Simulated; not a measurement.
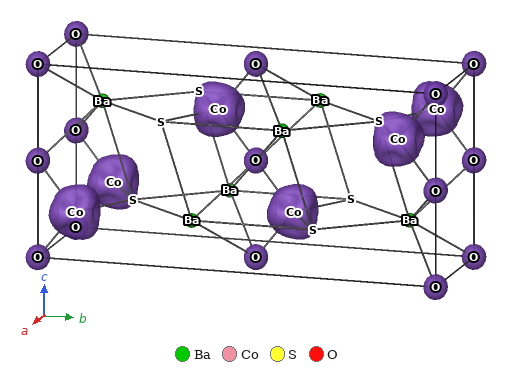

Figure. BaCoSO. Isosurfaces of the spin density (up minus down) at +0.2 (orange) and −0.2 e/Å³ (purple), seen slightly off an axis. Sticks mark near contacts.

Space group Cmcm; a cell that goes back to a database of computed crystals (as listed there, or changed since), not necessarily the ambient phase; computed pressure about −3 GPa in this cell; the SCF solution may not be the lowest one; the program warned that a lower state may break the symmetry and another magnetic order may lie lower; spin-polarised.

These are results of DFT r2SCAN, scalar-relativistic, plane waves, PAW, not measurements.

Core electrons are frozen (PAW), and the valence fields are smoothed inside the atomic spheres.

```xyz
16
Lattice="4.0354 0.0000 0.0000 0.0000 12.9138 0.0000 0.0000 0.0000 6.1795" Properties=species:S:1:pos:R:3 pbc="T T T"
Ba    0.0000    4.9896    1.5449
Ba    2.0177   11.4465    1.5449
Ba    0.0000    7.9242    4.6347
Ba    2.0177    1.4673    4.6347
Co    0.0000    1.2185    1.5449
Co    2.0177    7.6754    1.5449
Co    0.0000   11.6952    4.6347
Co    2.0177    5.2384    4.6347
S     0.0000    8.9161    1.5449
S     2.0177    2.4592    1.5449
S     0.0000    3.9977    4.6347
S     2.0177   10.4546    4.6347
O     0.0000    0.0000    3.0898
O     2.0177    6.4569    3.0898
O     0.0000    0.0000    0.0000
O     2.0177    6.4569    0.0000
```

### Which atoms carry the moments, and with what signs?

The largest spin moments sit on Co: −2.4 μB (×4) in one cell of 16 atoms, with smaller moments on other sites: S (up to −0.10 μB) and O (up to −0.20 μB): parallel moments (a ferromagnetic arrangement) in this solution. The cell of the calculation (8 atoms) carries 6.0 μB of net spin moment. Only one sign reaches the isovalue.

Run time: the r2SCAN single point behind this (8 atoms in its input) took 4.1 min (wall time) on 2 threads of virtual AMD Turin (Zen 5), with a peak memory of 2.4 GiB. Launch command: `dft run input.yaml --threads 2 --pin off --max-ram 5120MiB --backend cpu --events-out ev --progress --plain --runs-dir out`. The host was shared, so the time is rough. The program was a development build.
